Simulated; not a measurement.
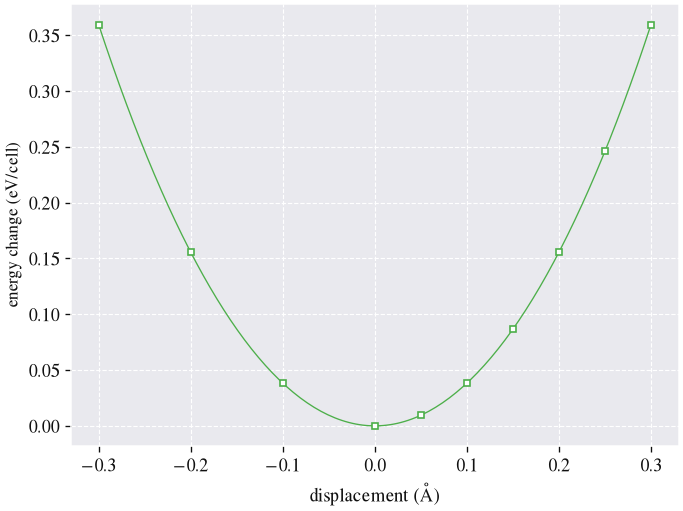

Plotted: energy change against displacement for SnO, space group P4/nmm (No. 129).

Structure:
```
CELL_PARAMETERS angstrom
3.83710 0.00000 0.00000
0.00000 3.83710 0.00000
0.00000 0.00000 4.76213
ATOMIC_POSITIONS crystal
Sn 0.00000 0.50000 0.24324
Sn 0.50000 0.00000 0.75676
O 0.00000 0.00000 0.00000
O 0.50000 0.50000 0.00000
```

Method: one atom of a crystal moved along a line, all else fixed, by plane-wave density functional theory with PAW datasets, free energies less that of the undisturbed cell, pressure positive in compression; scalar-relativistic. Level: PBE with D3(BJ), no spin polarisation.

wave cutoff 420 eV; k mesh 12×12×10; occupations Gaussian; smearing width 0.15 eV; k shift (0, 0, 0) (mesh steps); start relaxed; moved atom 3; direction (0.7071, 0.7071, 0) (Cartesian unit vector).

The points at displacement −0.2, 0.1 and 0.3 follow from computed ones by symmetry.

From this curve and the settings, what does the calculation give for the force along the direction (sum over moved atoms) and pressure at the same points?

The force along the direction (sum over moved atoms) falls from 2.51 eV/Å at displacement −0.30 Å to −2.51 eV/Å at 0.30 Å, and changes sign near 0.00 Å. The pressure goes from 2.659 GPa at displacement −0.30 Å to 2.659 GPa at 0.30 Å, not monotonically, with a low of −0.007 GPa at 0.00 Å.

| displacement (Å) | force along the direction (sum over moved atoms) (eV/Å) | pressure (GPa) |
| --- | --- | --- |
| −0.30 | 2.51 | 2.659 |
| −0.20 | 1.59 | 1.177 |
| −0.10 | 0.77 | 0.289 |
| 0.00 | 0.00 | −0.007 |
| 0.05 | −0.38 | 0.067 |
| 0.10 | −0.77 | 0.289 |
| 0.15 | −1.17 | 0.659 |
| 0.20 | −1.59 | 1.177 |
| 0.25 | −2.04 | 1.843 |
| 0.30 | −2.51 | 2.659 |

Timing: 7 of the runs behind this (PBE+D3(BJ) single point; inputs of 4 atoms) needed 10 to 57 s of wall time each (median 56 s), on 1 to 2 threads of various Arm Neoverse and Intel Xeon processors. Launch command of the longest: `dft run input.yaml --threads 1 --pin off --max-ram 2560MiB --backend cpu --events-out ev --progress --plain --runs-dir out`. The hosts were shared with other jobs. The program was a development build.
